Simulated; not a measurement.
**BN: density, localisation and related maps**

Input file:

```
crystal:
  lattice:
    - [2.5121382667, 0.0, 0.0]
    - [-1.2560691333, 2.1755755568, 0.0]
    - [0.0, 0.0, 8.3612182313]
  atoms:
    - { symbol: B, position: [0.0, 0.0, 0.0] }
    - { symbol: B, position: [0.3333333333, 0.6666666667, 0.5] }
    - { symbol: "N", position: [0.3333333333, 0.6666666667, 0.0] }
    - { symbol: "N", position: [0.6666666667, 0.3333333333, 0.5] }
basis:
  ecutwfc: 420
kpoints:
  mp_grid: { grid: [12, 12, 4] }
hamiltonian:
  xc: pbe
scf:
  occupations: { method: gaussian, width: 0.02 }
output:
  forces: true
  stress: true
  eigenvalues: true
  write_density: true
  write_potential: true
  elf: true
  volumetric_format: npy
relax:
  adjacent_minimum: "off"
  f_tol: 0.005
  max_steps: 80
  cell: { stress_tol: 0.05 }
```

Launched as:

```sh
dft run input.yaml --threads 4 --pin off --max-ram 6144MiB --backend cpu --events-out ev --progress --plain --runs-dir out
```

Below, planes, directions and counts refer to the conventional cell (a = 2.51 Å, b = 2.51 Å, c = 8.36 Å, α = 90.00°, β = 90.00°, γ = 120.00°).

The fields are those of the relaxed geometry.

Space group P-6m2; a cell that goes back to a database of computed crystals (as listed there, or changed since), not necessarily the ambient phase.

All numbers below come from an electronic-structure code, DFT PBE, scalar-relativistic, plane waves, PAW.

Core electrons are frozen (PAW), and the valence fields are smoothed inside the atomic spheres.

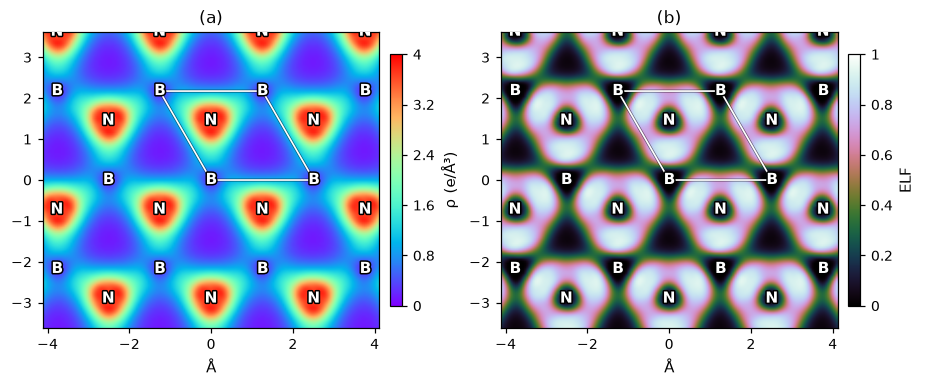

Figure 1. (a) valence electron density; (b) electron localisation function on the (001) plane of the conventional cell.

**Interpret the plot.**

- The section cuts through B and N sites.
- B–N (1.45 Å): ρ at the midpoint is about 1.8 e/Å³; the ELF peaks at about 0.95 between the atoms (a shared but strongly polarised pair).
- Between the atoms the lowest density in this plane is 0.14 e/Å³.

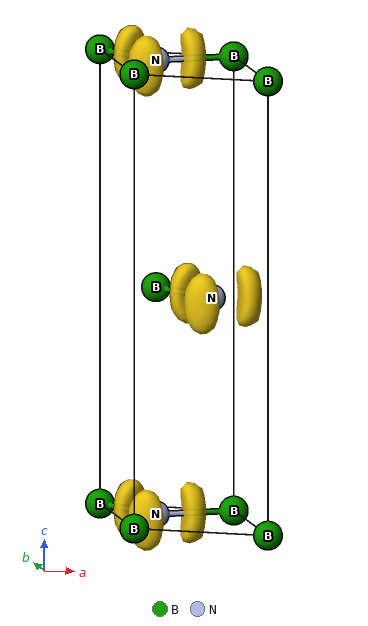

Figure 2. Isosurface of the electron localisation function at 0.85 (yellow), seen slightly off an axis. Core shells and regions of very low density are left out. Sticks mark near contacts.

**Identify the bonds, lone pairs and shells in this picture.**

At this value the surface marks out six regions between bonded B–N atoms (shared pairs), counted in one cell of 4 atoms. Regions shared between cells count once.

**Does the calculation give a band gap?**

It is gapped, with a Kohn–Sham gap of 4.4 eV on the k-point mesh, an upper bound to the gap of this method.
